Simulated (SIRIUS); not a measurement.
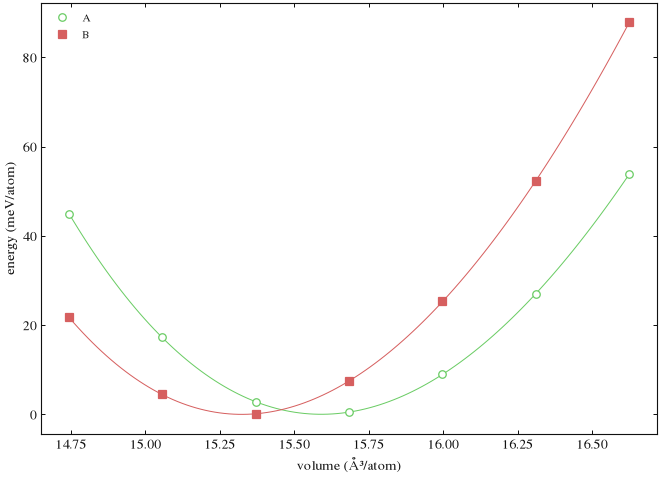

The figure shows the energy against volume, with one curve for each functional, for NbIr (space group P4/mmm). The labels are replaced by letters. In alphabetical order the cases are: LDA; PBEsol.

Calculation (SIRIUS 7.12.0): all-electron LAPW DFT, no spin polarisation; energies at scaled volumes of the given cell, shape and fractions fixed, counted from the fit's minimum, third-order Birch-Murnaghan fit. All runs: no spin polarisation.

- k mesh: 6×6×5
- occupations: Fermi–Dirac
- smearing width: 0.05 eV
- potentials: all electron FP LAPW

Which letter stands for which functional?

A: PBEsol; B: LDA.

Caveats: coarse k mesh; the atomic fractions, and in a volume scan the shape, are frozen while scaling, which makes layered, chain and framework solids too stiff.

Wall times with 2 atoms in the input: LDA equation of state, 7.8 min; PBEsol equation of state, 8.2 min. They ran on 2 threads of Arm Neoverse V1. The times give a sense of scale, and aren't a controlled comparison. The hosts were shared, so the times are rough.
